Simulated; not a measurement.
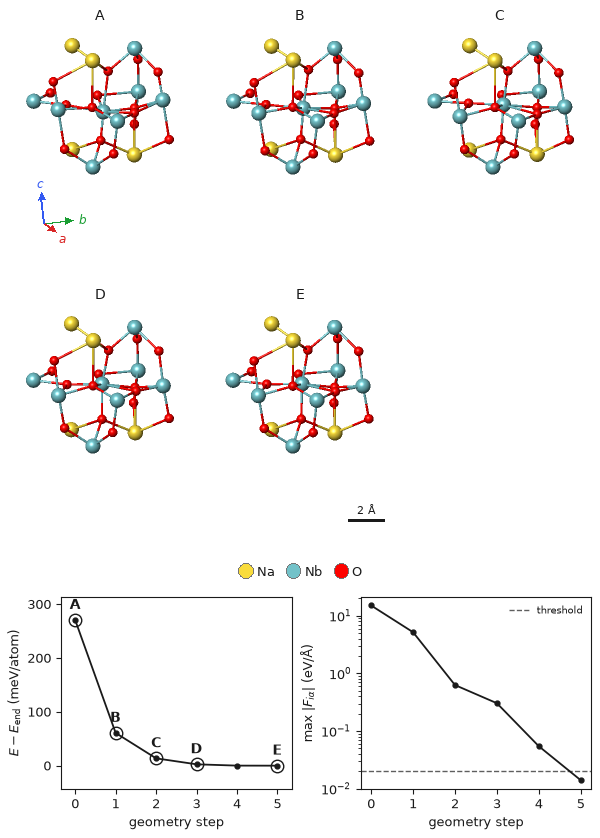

Frames of a relaxation of a crystal of Na2Nb4O11 (set up in C2/c), marked on the history of the run. A ball-and-stick model of the atoms within 4.2 Å of the atom that moves most (axes of the conventional cell (2 times the calculation's cell) (origin shifted)), seen slightly off an axis. Lengths and directions refer to the drawn axes.

These are results of DFT, PBE, plane-wave PAW, default files, scalar-relativistic, not measurements.

Input file:
```yaml
crystal:
  lattice:
    - [5.42, -3.081, 0.0]
    - [5.42, 3.081, 0.0]
    - [-3.5920396168, 0.0, 12.2283390692]
  atoms:
    - { symbol: Na, position: [0.829, 0.335, 0.996] }
    - { symbol: Na, position: [0.665, 0.171, 0.504] }
    - { symbol: Na, position: [0.171, 0.665, 0.004] }
    - { symbol: Na, position: [0.335, 0.829, 0.496] }
    - { symbol: Nb, position: [0.6167, 0.7483, 0.2199] }
    - { symbol: Nb, position: [0.2517, 0.3833, 0.2801] }
    - { symbol: Nb, position: [0.3833, 0.2517, 0.7801] }
    - { symbol: Nb, position: [0.7483, 0.6167, 0.7199] }
    - { symbol: Nb, position: [0.0, 0.5, 0.5] }
    - { symbol: Nb, position: [0.5, 0.0, 0.0] }
    - { symbol: Nb, position: [0.886, 0.114, 0.25] }
    - { symbol: Nb, position: [0.114, 0.886, 0.75] }
    - { symbol: O, position: [0.556, 0.758, 0.09] }
    - { symbol: O, position: [0.242, 0.444, 0.41] }
    - { symbol: O, position: [0.444, 0.242, 0.91] }
    - { symbol: O, position: [0.758, 0.556, 0.59] }
    - { symbol: O, position: [0.495, 0.505, 0.25] }
    - { symbol: O, position: [0.505, 0.495, 0.75] }
    - { symbol: O, position: [0.905, 0.413, 0.218] }
    - { symbol: O, position: [0.587, 0.095, 0.282] }
    - { symbol: O, position: [0.095, 0.587, 0.782] }
    - { symbol: O, position: [0.413, 0.905, 0.718] }
    - { symbol: O, position: [0.946, 0.216, 0.41] }
    - { symbol: O, position: [0.784, 0.054, 0.09] }
    - { symbol: O, position: [0.054, 0.784, 0.59] }
    - { symbol: O, position: [0.216, 0.946, 0.91] }
    - { symbol: O, position: [0.245, 0.005, 0.251] }
    - { symbol: O, position: [0.995, 0.755, 0.249] }
    - { symbol: O, position: [0.755, 0.995, 0.749] }
    - { symbol: O, position: [0.005, 0.245, 0.751] }
    - { symbol: O, position: [0.721, 0.745, 0.407] }
    - { symbol: O, position: [0.255, 0.279, 0.093] }
    - { symbol: O, position: [0.279, 0.255, 0.593] }
    - { symbol: O, position: [0.745, 0.721, 0.907] }
kpoints:
  mp_grid: { grid: [4, 4, 2] }
scf:
  occupations: { method: fermi_dirac, width: 0.02 }
hamiltonian:
  xc: pbe
  pseudopotentials: { kind: paw }
output:
  forces: true
  stress: true
  populations: true
  efg:
    quadrupole_moments_barn: { Na: 0.104, Nb: -0.32, O: -0.02558 }
    contact_densities: true
  write_density: true
  write_potential: true
  elf: true
  volumetric_format: npy
relax:
  f_tol: 0.02
  max_steps: 60
```

Launched with:
```bash
dft run input.yaml --threads 1 --pin off --max-ram 3072MiB --backend cpu --events-out ev --progress --plain --runs-dir out
```

Question: Describe the path.

Answer: The energy falls by 271 meV per atom in 5 geometry steps. Largest force component: 15 eV/Å at the start, 0.014 eV/Å at the end. The largest moves, 0.39 Å, are those of Nb5, Nb6, Nb7 and Nb8. Nb8 goes roughly along +c. Largest moves by element: Nb 0.39 Å, O 0.07 Å, Na 0.06 Å. The lattice vectors keep their values. Some distances before and after: Nb7–O15 1.614 → 1.966 Å, Nb7–O33 2.315 → 1.967 Å, Nb7–O30 2.317 → 2.473 Å, Nb7–O29 2.106 → 1.960 Å. Among the angles between lasting bonds that change: Na3–O21–Nb7 90.9° → 102.0°, Na3–O21–Nb8 112.4° → 101.8°, Nb8–O21–Nb12 110.1° → 118.1°. The space group stays C2/c (No. 15). From step 0 to 1: Nb atoms move most (0.20 Å), energy −210 meV per atom. From step 1 to 2: Nb and O atoms move most (0.20 Å), energy −47.2 meV per atom. From step 2 to 3: O atoms move most (0.19 Å), energy −11.1 meV per atom. From step 3 to 5: O atoms move most (0.06 Å), energy −2.5 meV per atom.

```tsv
step	E − E(0), meV/atom	largest force component, eV/Å
0	0.00	15.0858
1	-209.71	5.1889
2	-256.93	0.6283
3	-268.01	0.3038
4	-270.43	0.0545
5	-270.53	0.0140
```

Run time: the run behind this (34 atoms in its input) took 15 min (wall time) on one thread of Arm Neoverse N1. The host was shared with other jobs. The program was a development build.
